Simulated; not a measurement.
# Calculations on ZnO

## 1. A change

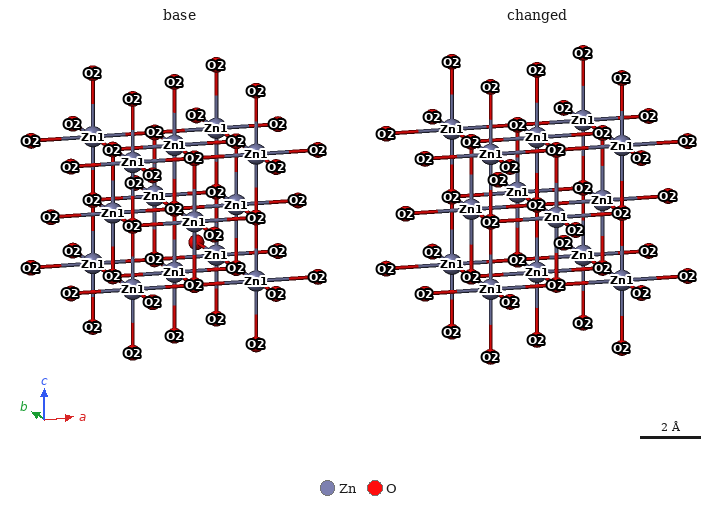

Left: a symmetric starting cell of ZnO. Right: the same structure after one change, at the same scale. The picture is a ball-and-stick view of the conventional cell (4 times the calculation's cell), seen slightly off an axis. Lengths and directions refer to the drawn axes.

Computed with DFT PBE, scalar-relativistic, plane waves, PAW. Set-up: plane-wave cutoff 420 eV; k-point mesh 14 × 14 × 14; occupations gaussian; smearing width 0.05 eV; no spin polarisation.

Question: What distinguishes the right structure from the left one?

Answer: The cell is strained by −2.6 % along b and +6.4 % across it (volume +10.1 %), the atoms keeping their fractional coordinates. No relaxation follows. The starting cell wasn't computed here and needn't be at equilibrium, so the pressure needn't be due to the change alone.

Question: What does the change do?

Answer: The pressure is −12.0 GPa (not all of it need come from the change, since the unchanged cell can be under pressure at this level too). The principal stresses (compression positive) are −11.3 GPa along b and −12.4 GPa across it. All forces vanish by symmetry. Some distances before and after: O–Zn 2.169 → 2.112 to 2.307 Å. The space group (tolerance 0.01 Å) goes from Fm-3m (No. 225) to I4/mmm (No. 139).

## 2. A change

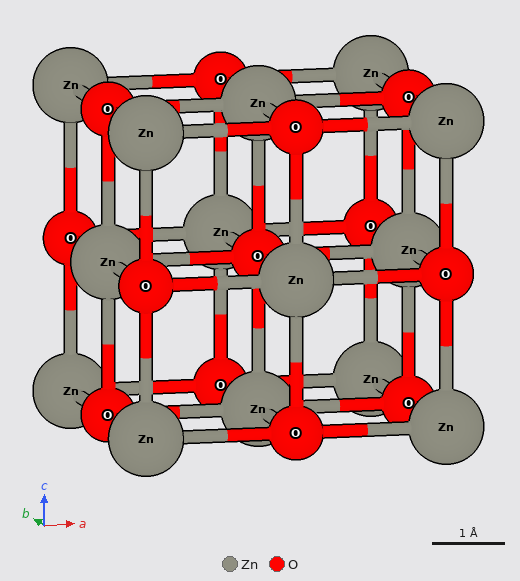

Reference structure: a symmetric starting cell of ZnO. A ball-and-stick model of the conventional cell (4 times the calculation's cell), seen slightly off an axis. Lengths and directions refer to the drawn axes.

All numbers below come from an electronic-structure code, DFT r2SCAN, scalar-relativistic, plane waves, PAW. Settings: plane-wave cutoff 500 eV; k-point mesh 14 × 14 × 14; occupations gaussian; smearing width 0.05 eV; no spin polarisation.

Change: All lengths are scaled by +1.4 % (volume +4.3 %), the atoms keeping their fractional coordinates. No relaxation follows. The starting cell wasn't computed here and needn't be at equilibrium, so the pressure needn't be due to the change alone.

What does the calculation give for the changed structure?

Among the bonded contacts that change: O–Zn 2.169 → 2.200 Å. The space group stays Fm-3m (No. 225). The pressure is −14.4 GPa (not all of it need come from the change, since the unchanged cell can be under pressure at this level too). All forces vanish by symmetry.

Drawn alike, the variant:

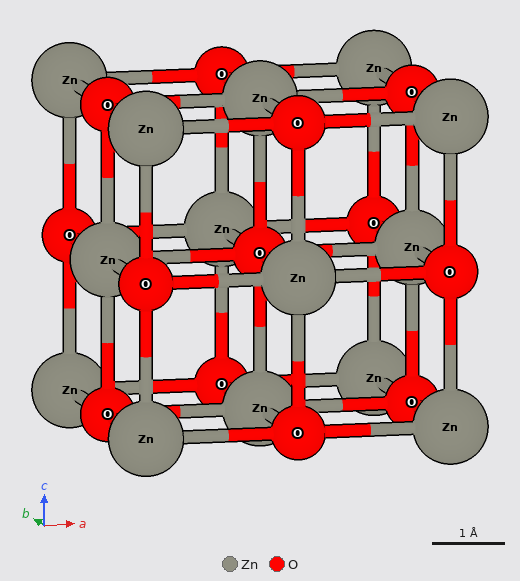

## 3. Distortion

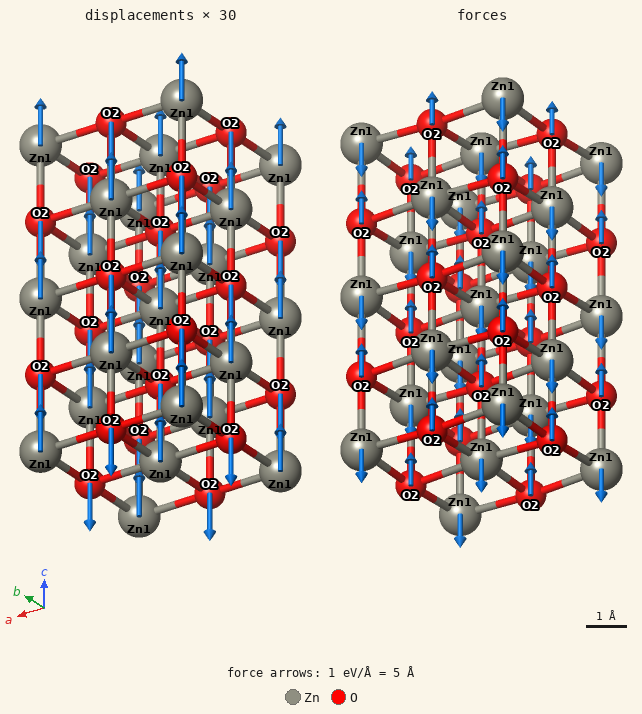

Left: a symmetric starting cell of ZnO, with blue arrows for the displacements applied to it. Right: the displaced structure with the computed forces. Style: ball-and-stick. Shown: the conventional cell (4 times the calculation's cell), repeated 1 × 1 × 2 with one cell outlined, from a free direction. Lengths and directions refer to the drawn axes.

Level of theory: DFT PBE, scalar-relativistic, plane waves, PAW. Settings: plane-wave cutoff 420 eV; k-point mesh 14 × 14 × 14; occupations gaussian; smearing width 0.05 eV; no spin polarisation.

**Describe the distortion and the response.**

Atoms are displaced by up to 0.05 Å (root mean square over those that move 0.04 Å): O2 0.05 Å along −c, Zn1 0.05 Å along +c. No relaxation follows. The starting cell wasn't computed here and needn't be at equilibrium, so the pressure needn't be due to the change alone. Among the bonded contacts that change: O–Zn 2.169 → 2.079 to 2.259 Å. The space group (tolerance 0.01 Å) goes from Fm-3m (No. 225) to I4mm (No. 107). The pressure is −0.4 GPa (not all of it need come from the change, since the unchanged cell can be under pressure at this level too). The principal stresses (compression positive) are 0.9 GPa along c and −1.1 GPa across it. The largest forces, 0.19 eV/Å, act on Zn1 and O2; on Zn1 it points along −c. The forces point straight back along the displacements (cosine −1.00).

Wall times with 2 atoms in the input: r2SCAN single point, 4.7 s; PBE single point (2 runs), 4.3 to 7.1 s each. They ran on one thread (processor not recorded). This isn't a like-for-like benchmark. The program was a development build.
